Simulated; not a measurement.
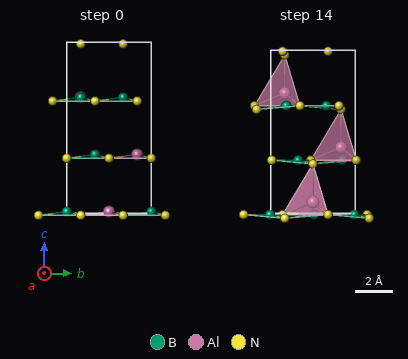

The structure of a crystal of AlB3N4 (set up in R3m) before (left) and after (right) a relaxation, at one scale.

The picture is a polyhedral view of the conventional cell (3 times the calculation's cell), seen along the a axis. Lengths and directions refer to the drawn axes.

Case: 1 of 4 B sites taken by Al, cell and atoms relaxed.

These are results of DFT PBE+D3(BJ), scalar-relativistic, plane waves, PAW, not measurements. (plane-wave cutoff 420 eV; k-point mesh 6 × 6 × 6; occupations gaussian; smearing width 0.02 eV; no spin polarisation; cell and atoms relaxed; force threshold 0.015 eV/Å; at most 60 steps)

Q: Describe what moved and what it gained.

A: The Al atom moves most relative to the cell: 0.54 Å along +c. By element the largest moves are Al 0.54 Å, B 0.18 Å, N 0.16 Å. The volume changes by −5.1 %, with a = b 5.305 → 5.294 Å (−0.2 %), c 9.307 → 8.865 Å (−4.7 %). Some distances before and after: Al–N 2.906 → 2.067 Å, Al–N 1.544 → 1.781 Å, B–N 1.544 → 1.431 Å, B–N 1.544 → 1.621 Å. New near contacts form: Al–N (2.91 → 2.07 Å). Among the angles between lasting bonds that change: N–Al–N 118.4° → 106.0°, B–N–B 118.4° → 122.3°, N–B–N 118.4° → 120.9°. The space group stays R3m (No. 160). After 11 accepted moves (14 points after the start) the energy has fallen by 4.164 eV per cell of the calculation. Largest force component: 12 eV/Å at the start, 0.012 eV/Å at the end. Pressure: 13.55 GPa at the start and −0.06 GPa at the end. The line search rejected the trial step at point 8 of the run, counted from 0. The SCF was repeated twice at an unchanged geometry on a basis and grid sized afresh for the cell, which shifted the energy by 9.0 meV per cell of the calculation at most.

The PBE+D3(BJ) cell relaxation behind this (8 atoms in its input) took 58 s (wall time) on one thread of Intel Xeon 6975P-C (Granite Rapids), with a peak memory of 0.39 GiB. The command was `dft run input.yaml --threads 1 --pin off --max-ram 2560MiB --backend cpu --events-out ev --progress --plain --runs-dir out`. The host was shared, and the program was a development build.
